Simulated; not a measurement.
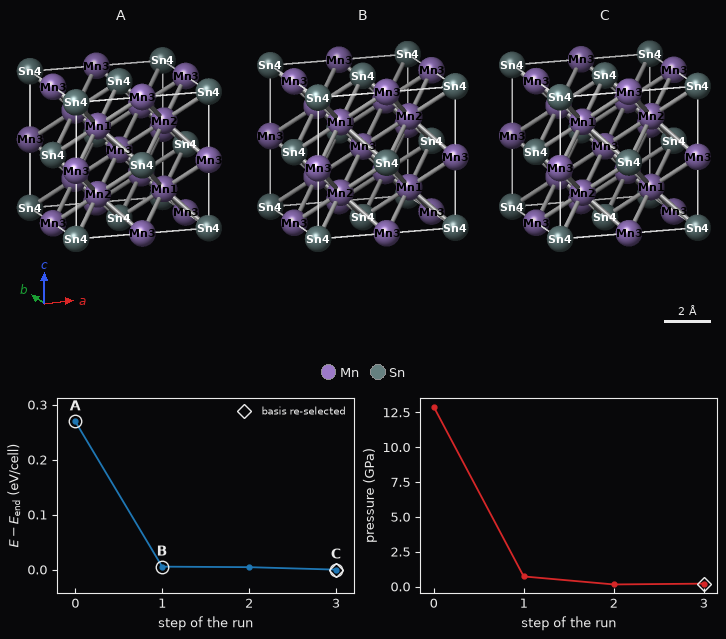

Frames of a relaxation of crystalline Mn3Sn (built on the database_225 type) (coarse preliminary run), marked on the history of the run. The picture is a ball-and-stick view of the conventional cell (4 times the calculation's cell), seen slightly off an axis. Lengths and directions refer to the drawn axes.

Case: structure listed in a database for this formula (Fm-3m, No. 225).

Computed with DFT r2SCAN, scalar-relativistic, plane waves, PAW.

The input:
```yaml
crystal:
  lattice:
    - [0.0, 3.060496, 3.060496]
    - [3.060496, 0.0, 3.060496]
    - [3.060496, 3.060496, 0.0]
  atoms:
    - { symbol: Mn, position: [0.75, 0.75, 0.75], spin: 3.65 }
    - { symbol: Mn, position: [0.25, 0.25, 0.25], spin: 3.65 }
    - { symbol: Mn, position: [0.5, 0.5, 0.5], spin: 3.84 }
    - { symbol: Sn, position: [0.0, 0.0, 0.0], spin: -0.11 }
basis:
  ecutwfc: 500
kpoints:
  mp_grid: { grid: [6, 6, 6] }
hamiltonian:
  xc: r2scan
scf:
  occupations: { method: gaussian, width: 0.1 }
  lower_state_search: "off"
output:
  forces: true
  stress: true
  eigenvalues: true
  populations: true
magnetization:
  spin_polarized: true
relax:
  adjacent_minimum: "off"
  f_tol: 0.04
  max_steps: 70
  cell: { stress_tol: 0.4 }
```

Command:
```bash
dft run input.yaml --threads 1 --pin off --max-ram 3072MiB --backend cpu --events-out ev --progress --plain --runs-dir out
```

What happens along the run?

The energy falls by 0.270 eV per cell of the calculation in 2 accepted moves (3 points after the start). All forces vanish by symmetry, so only the cell relaxes. The pressure goes from 12.92 to 0.21 GPa. The SCF was repeated once at an unchanged geometry on a basis and grid sized afresh for the cell, which shifted the energy by 4.5 meV per cell of the calculation at most. The atoms keep their places relative to the cell (all moves are under 0.005 Å). Cell: a = b = c 6.121 → 6.351 Å (+3.8 %). Volume +11.7 %. Among the contacts that change: Mn1–Mn3 2.650 → 2.750 Å, Mn1–Sn4 2.650 → 2.750 Å. The space group stays Fm-3m (No. 225). Energy changes below include the shifts from bases selected anew. From step 0 to 1: volume +11.0 %, energy −0.264 eV per cell of the calculation. From step 1 to 3: volume +0.7 %, energy −5.4 meV per cell of the calculation.

| step | E − E(0), meV/atom | pressure, GPa | volume, Å³/atom | note |
| --- | --- | --- | --- | --- |
| 0 | 0.00 | 12.92 | 14.333 |  |
| 1 | -66.06 | 0.73 | 15.907 |  |
| 2 | -66.29 | 0.15 | 16.012 |  |
| 3 | -67.41 | 0.21 | 16.012 | same geometry, new basis |

Run time: the r2SCAN cell relaxation behind this (4 atoms in its input) took 33 s of wall time on one thread of Intel Xeon 6975P-C (Granite Rapids), with a peak memory of 0.68 GiB. The host was shared, so the time is rough. The program was a development build.
